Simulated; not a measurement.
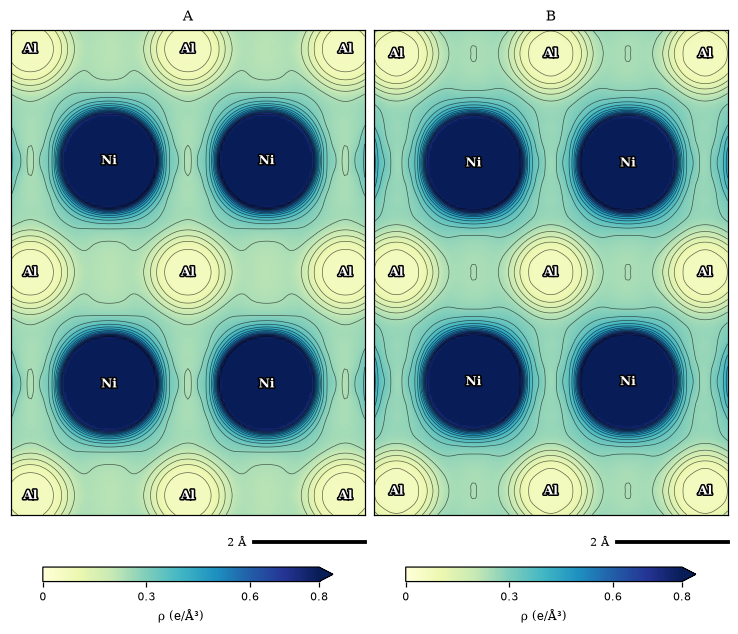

AlNi. The valence pseudo-density of two cells that differ in size, on the (011) plane of each (indices in the axes of the calculation cell), at one length scale and on one colour scale; one has 11.0 and the other 11.7 Å³ an atom.

Method: DFT PBEsol, scalar-relativistic, plane waves, PAW.

The density is the valence pseudo-density of a PAW calculation; it isn't the true density close to the nuclei.

The larger cell:

```
Al Ni
1.0
     2.02133   -2.02135    0.00000
     2.02133    2.02135    0.00000
     0.00000    0.00000    2.86941
Al Ni
1 1
Cartesian
  0.0000 0.0000 0.0000
  2.0213 0.0000 1.4347
```

The smaller cell: a = 2.800 Å, b = 2.800 Å, c = 2.811 Å, α = 90.00°, β = 90.00°, γ = 90.00°.

Q: Which panel shows the smaller cell, and what does the compression change?

A: Panel B is the smaller cell, by 6 % in volume. From the larger cell to the smaller, Al–Ni goes from 2.48 to 2.43 Å, and the density at its midpoint from 0.31 to 0.33 e/Å³; the pressure goes from 0.0 to 12 GPa.

Wall-clock times with 2 atoms in the input: PBEsol fixed-volume relaxation, 63 s on one thread of Intel Xeon at 2.5 GHz (Skylake/Cascade Lake); PBEsol cell relaxation, 1.9 min on one thread of Intel Xeon Platinum 8259CL (Skylake/Cascade Lake). This isn't a like-for-like benchmark. The hosts were shared, and the program was a development build.
